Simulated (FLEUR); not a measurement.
System: Ba, space group Fm-3m (No. 225).

Structure:
```
Ba
1.0
     0.00000    3.23267    3.23267
     3.23267    0.00000    3.23267
     3.23267    3.23267    0.00000
Ba
1
Cartesian
  0.0000 0.0000 0.0000
```

How it was computed, with FLEUR MaX-R8.1 (later development tree): all-electron LAPW DFT, no spin polarisation; energies at scaled volumes of the given cell, shape and fractions fixed, counted from the fit's minimum, third-order Birch-Murnaghan fit. Level: PBE.

```tsv
setting	value
k mesh	7×7×7
occupations	Fermi–Dirac
smearing width	0.05 eV
potentials	all electron
program settings	basis FLAPW, kmax 3.8 1/bohr
```

Predict the energy against volume. The volume takes the values 63.51, 64.86, 66.21, 67.56, 68.91, 70.27, 71.62 Å³/atom.

A third-order Birch–Murnaghan fit gives V0 = 64.85 Å³/atom, B0 = 8.9 GPa and B′ = 3.1. The energy is 0.79 meV/atom at volume 63.51 Å³/atom and 17.06 meV/atom at 71.62 Å³/atom; the lowest computed point is at volume 64.86 Å³/atom (−0.01 meV/atom), in a single well.

```
volume (Å³/atom)  energy (meV/atom)
           63.51               0.79
           64.86              -0.01
           66.21               0.79
           67.56               2.96
           68.91               6.49
           70.27              11.23
           71.62              17.06
```

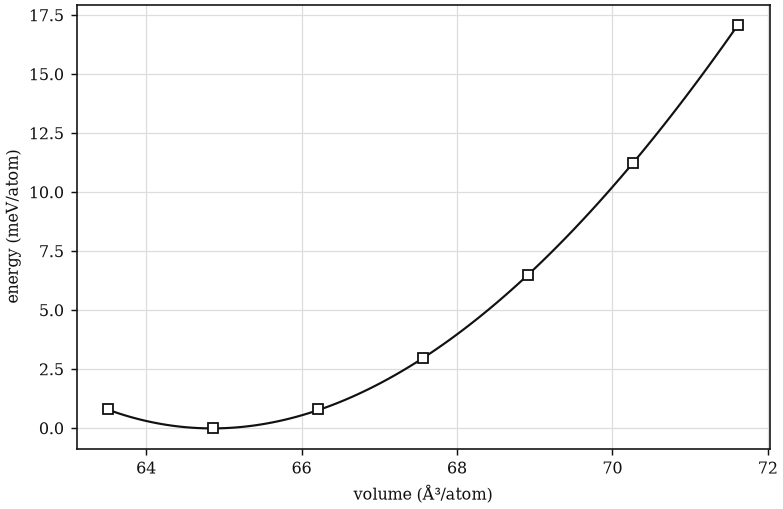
